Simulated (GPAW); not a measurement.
System: Cu3Al, space group Fm-3m (No. 225), 4 atoms in the primitive cell.

```
Cu Al
1.0
     0.00000    2.88801    2.88801
     2.88801    0.00000    2.88801
     2.88801    2.88801    0.00000
Cu Al
3 1
Direct
  0.75000 0.75000 0.75000
  0.25000 0.25000 0.25000
  0.50000 0.50000 0.50000
  0.00000 0.00000 0.00000
```

Level of theory: LDA, the program's PAW data sets (release 1.2.1) made for this functional, no spin polarisation, no spin-orbit coupling, 8×8×8 k mesh, 600 eV cutoff, Fermi-Dirac smearing of 0.05 eV; code GPAW 26.7.0.

Predict the main features of the band structure. The path is Γ–X–W–K–Γ–L–U–W–L–K|U–X.

A metal: 3 bands cross the Fermi level along this path. Bands cross the Fermi level on Γ–X, K–Γ, Γ–L, L–U, W–L and L–K, and not on X–W, W–K, U–W and U–X. At K the nearest levels lie 0.76 eV below and 2.31 eV above the Fermi level.

The cell is at −5 GPa in this functional. The cell comes from a database of computed structures, and whether it is the stable form of this composition wasn't checked. Bands are joined in order of energy, so crossings between the computed points show as kinks or gaps.

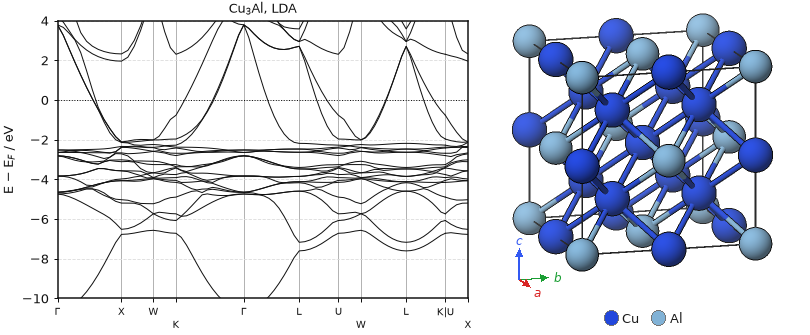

Band structure, beside the structure. Energies are counted from the Fermi level.

The LDA band structure behind this (4 atoms in its input) took 88 s of wall time on one thread of Arm Neoverse V2. The host was shared with other jobs.
